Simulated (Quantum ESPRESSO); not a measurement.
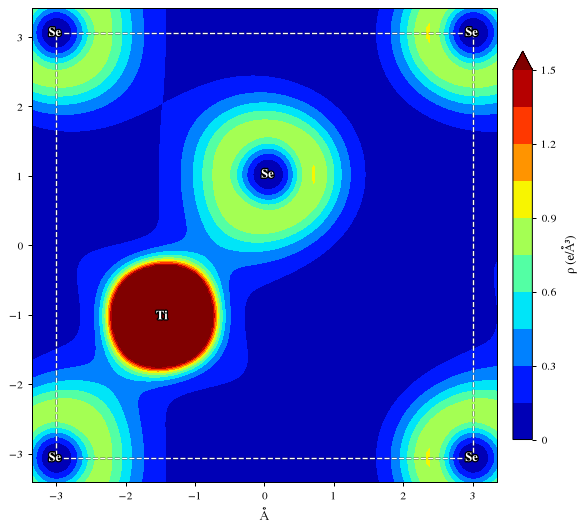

TiSe2. Valence charge density (pseudo) on the (110) plane of the conventional cell.

Space group P-3m1.

These are results of Quantum ESPRESSO Kohn-Sham DFT of a periodic cell, PBE0, SG15 PBE 1.2 (Quantum ESPRESSO), not measurements.

```
CELL_PARAMETERS angstrom
3.53600 0.00000 0.00000
-1.76800 3.06227 0.00000
0.00000 0.00000 6.00400
ATOMIC_POSITIONS crystal
Se 0.66667 0.33333 0.74480
Se 0.33333 0.66667 0.25520
Ti 0.00000 0.00000 0.00000
```

What does the map show?

Atoms in the plane: Se and Ti. Ti–Se (2.55 Å): the density is about 0.44 e/Å³ at the midpoint. Between the atoms the lowest density in this plane is 0.01 e/Å³.

Time and hardware: the PBE0 single point behind this (3 atoms in its input) took 9.6 min (wall time) on 2 threads of Intel Xeon Platinum 8259CL (Skylake/Cascade Lake). The host was shared, so the time is rough. Quantum ESPRESSO was version 7.5.
